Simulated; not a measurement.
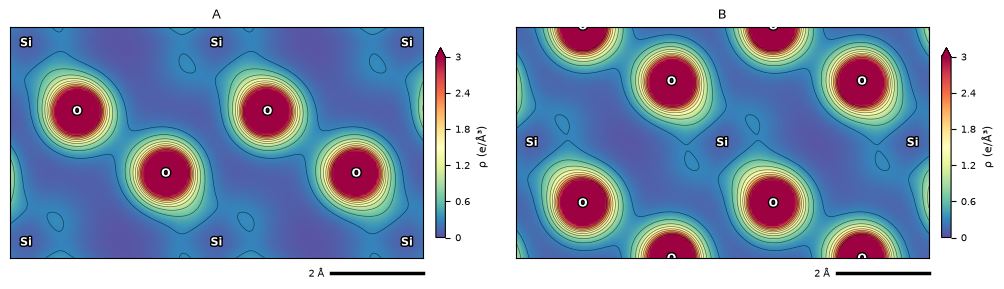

SiO$_{2}$. The valence charge density (pseudo) of two cells that differ in size and shape, on the (001) plane of each (indices in the axes of the calculation cell), at one length scale and on one colour scale; one has 7.1 and the other 8.0 Å³ an atom.

Space group Pnnm; a point of a scan over the structure, not its minimum; a cell that goes back to a database of computed crystals (as listed there, or changed since), not necessarily the ambient phase; PAW files of the earlier set (soft_1).

The calculation used DFT LDA, scalar-relativistic, plane waves, PAW.

Core electrons are frozen (PAW), and the valence fields are smoothed inside the atomic spheres.

Which panel shows the smaller cell, and what does the compression change?

Panel B is the smaller cell, by 11 % in volume. From the larger cell to the smaller, one Si–O contact goes from 1.86 to 1.73 Å, and the density at its midpoint from 0.75 to 1 e/Å³; the pressure goes from −17 to 22 GPa; the Kohn–Sham gap goes from 5.4 eV to 6.4 eV.

Of two timed runs behind this (LDA single point; inputs of 6 atoms), the shorter took 7 s of wall time and the longer 8 s, on 2 threads of Arm Neoverse N1. Launch command: `dft run input.yaml --threads 2 --pin off --max-ram 4096MiB --backend cpu --events-out ev --progress --plain --runs-dir out`. The hosts were shared, and the program was a development build.
